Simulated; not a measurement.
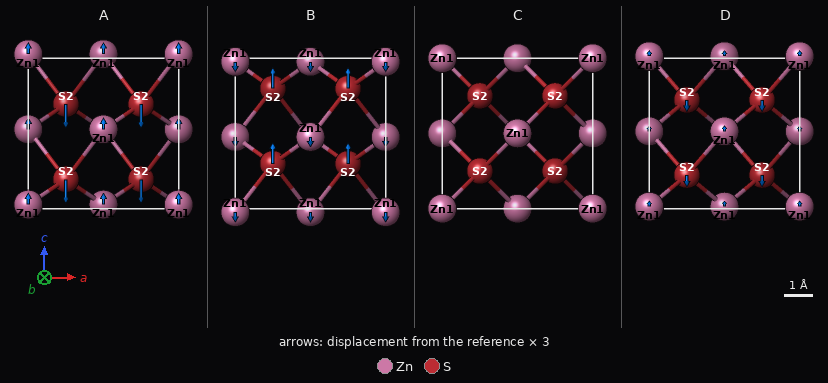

Energy scan for solid ZnS (F-43m), in which a normal mode at the zone centre (one arbitrary combination within a set of 3 degenerate modes) is frozen in with the cell fixed, the amplitude being the largest displacement of an atom. A ball-and-stick model of the conventional cell (4 times the calculation's cell), seen along the b axis. Blue arrows: displacements from the reference. Lengths and directions refer to the drawn axes.

All numbers below come from DFT PBE, scalar-relativistic, plane waves, PAW. (plane-wave cutoff 420 eV; k-point mesh 8 × 8 × 8; occupations gaussian; smearing width 0.05 eV; no spin polarisation). Energies (free energies at the smearing named) are counted from the relaxed crystal.

Rank the frames from lowest to highest energy.

Answer. Lowest first: C (the amplitude 0.00 Å, 0 meV/cell), D (the amplitude −0.15 Å, 132 meV/cell), B (the amplitude 0.2625 Å, 391 meV/cell), A (the amplitude −0.30 Å, 503 meV/cell). Over the whole scan: the harmonic wavenumber of the mode is 260 cm⁻¹, a stable vibration. The lowest computed point lies at the amplitude 0.00 Å (0 meV/cell). At the ends of the scan the energy is 503 meV/cell (−0.30 Å) and 503 meV/cell (0.30 Å). The well is symmetric. At the highest point the shortest interatomic distance is 2.13 Å, against 2.36 Å in the reference.

Wall times, where recorded: PBE single point (9 runs, 2 atoms), 0.44 to 1.1 s each; PBE phonon run, 1.9 s. They ran on 2 threads of AMD EPYC 9R45 (Zen 5). Launch command: `dft run input.yaml --threads 2 --pin off --max-ram 5120MiB --backend cpu --events-out ev --progress --plain --runs-dir out`. Each time covers all that its run computed. The hosts were shared with other jobs. The program was a development build.
